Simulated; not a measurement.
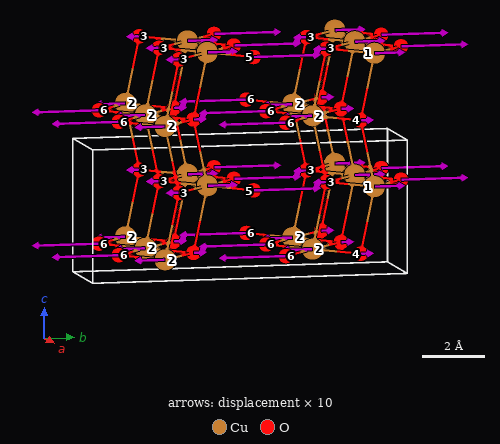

This is a relaxation of solid CuO₂ (set up in Cmcm). The starting structure is drawn; purple arrows show the displacements (the part carried along by the change of the cell is left out), magnified 10 times.

A ball-and-stick model of the conventional cell (2 times the calculation's cell), repeated 2 × 1 × 2 with one cell outlined, seen slightly off an axis. Lengths and directions refer to the drawn axes.

The run lets cell and atoms move.

Theory: Kohn-Sham DFT of a periodic cell, LDA, built-in PAW.

Input
```yaml
crystal:
  lattice:
    - [1.412615, -5.210747, 0.0]
    - [1.412615, 5.210747, 0.0]
    - [0.0, 0.0, 4.343424]
  atoms:
    - { symbol: Cu, position: [0.167253, 0.832747, 0.75] }
    - { symbol: Cu, position: [0.832747, 0.167253, 0.25] }
    - { symbol: O, position: [0.78897, 0.21103, 0.75] }
    - { symbol: O, position: [0.21103, 0.78897, 0.25] }
    - { symbol: O, position: [0.551486, 0.448514, 0.75] }
    - { symbol: O, position: [0.448514, 0.551486, 0.25] }
hamiltonian:
  xc: lda
  pseudopotentials: { kind: paw }
kpoints:
  mp_grid: { grid: [10, 10, 6] }
scf:
  occupations: { method: fermi_dirac, width: 0.05 }
output:
  forces: true
  stress: true
  eigenvalues: true
relax:
  f_tol: 0.01
  max_steps: 40
  cell: { stress_tol: 0.05 }
```

Command:
```bash
dft run input.yaml --threads 2 --pin off --max-ram 5632MiB --backend cpu --events-out ev --progress --plain --runs-dir out
```

> Which element moves most?

Oxygen: up to 0.23 Å, against 0.11 Å for copper.

> What did the optimiser do to the structure, and how much energy did it gain?

Over 16 accepted moves (21 points after the start) the energy falls by 79.1 meV per atom. Largest force component: 0.79 eV/Å at the start, 0.00018 eV/Å at the end. Pressure: −14.86 GPa at the start and 0.00 GPa at the end. The line search rejected the trial steps at points 8, 11 of the run, counted from 0. At 3 points the geometry stayed and the basis and grid were re-selected for the new cell (energy shift of 4.4 meV per atom at most each time). The largest moves relative to the cell, 0.23 Å, are those of O5 and O6. O5 goes along +b. By element the largest moves are O 0.23 Å, Cu 0.11 Å. The drawn cell changes as follows: a 2.825 → 2.914 Å (+3.1 %), b 10.421 → 9.760 Å (−6.3 %), c 4.343 → 3.699 Å (−14.8 %); the volume changes by −17.7 %. Near-neighbour distances that change, for instance: Cu1–O4 2.219 → 1.912 Å, Cu1–O3 1.899 → 1.983 Å, Cu1–O5 1.858 → 1.920 Å. Among the angles between lasting bonds that change: O4–Cu1–O4 156.3° → 150.6°, Cu2–O3–Cu2 156.3° → 150.6°, O3–Cu1–O4 82.1° → 80.1°. The space group stays Cmcm (No. 63). The run took 63 s on 2 threads of AMD EPYC 9R45 96-Core Processor (Zen 5) (shared host), peak memory 0.58 GiB.
